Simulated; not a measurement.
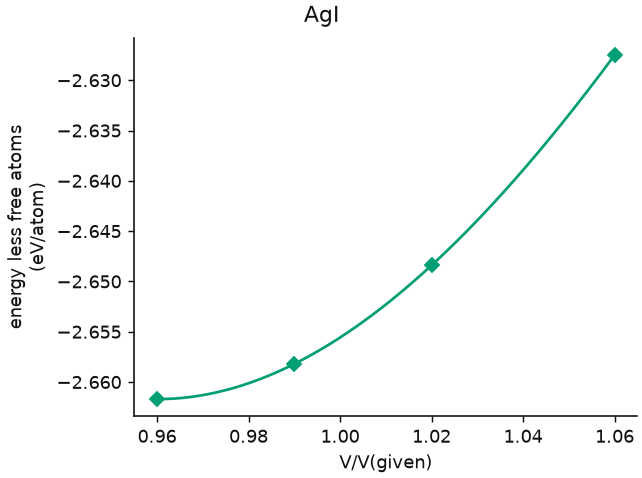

The picture above shows the energy less free atoms against V/V(given) for AgI, space group Fm-3m (No. 225).

Structure:
```xyz
2
Lattice="0.0000 3.0335 3.0335 3.0335 0.0000 3.0335 3.0335 3.0335 0.0000" Properties=species:S:1:pos:R:3 pbc="T T T"
Ag    0.0000    0.0000    0.0000
I     3.0335    3.0335    3.0335
```

Calculation: periodic Kohn-Sham DFT of a crystal at fixed atoms, scaled to the stated factor times the given cell; pressure positive in compression, energy less spherical unpolarised free atoms. Level: PBEsol.

- method: all-electron LAPW
- relativity: scalar
- k mesh: 8×8×8
- occupations: Fermi–Dirac
- smearing width: 0.02 eV
- basis error target: 0.25 (meV/atom)
- nucleus: Gaussian

V(given) is 27.91 Å³/atom.

From this curve and the settings, what does the calculation give for the pressure at the same points?

The pressure falls from 0.017 GPa at V/V(given) 0.96 to −3.540 GPa at 1.06.

```csv
V/V(given),pressure (GPa)
0.96,0.017
0.99,-1.314
1.02,-2.401
1.06,-3.540
```

Limits of the calculation: no spin-orbit coupling on heavy atoms; small gap, it may come from the mesh.

Run times: 4 timed runs behind this (inputs of 2 atoms) took 7.4 to 7.6 s of wall time each, on one thread of Intel Xeon 6975P-C (Granite Rapids). Launch command: `dft run input.yaml --threads 1 --pin off --max-ram 3072MiB --backend cpu --events-out ev --progress --plain --runs-dir out`. The hosts were shared with other jobs. The program was a development build.
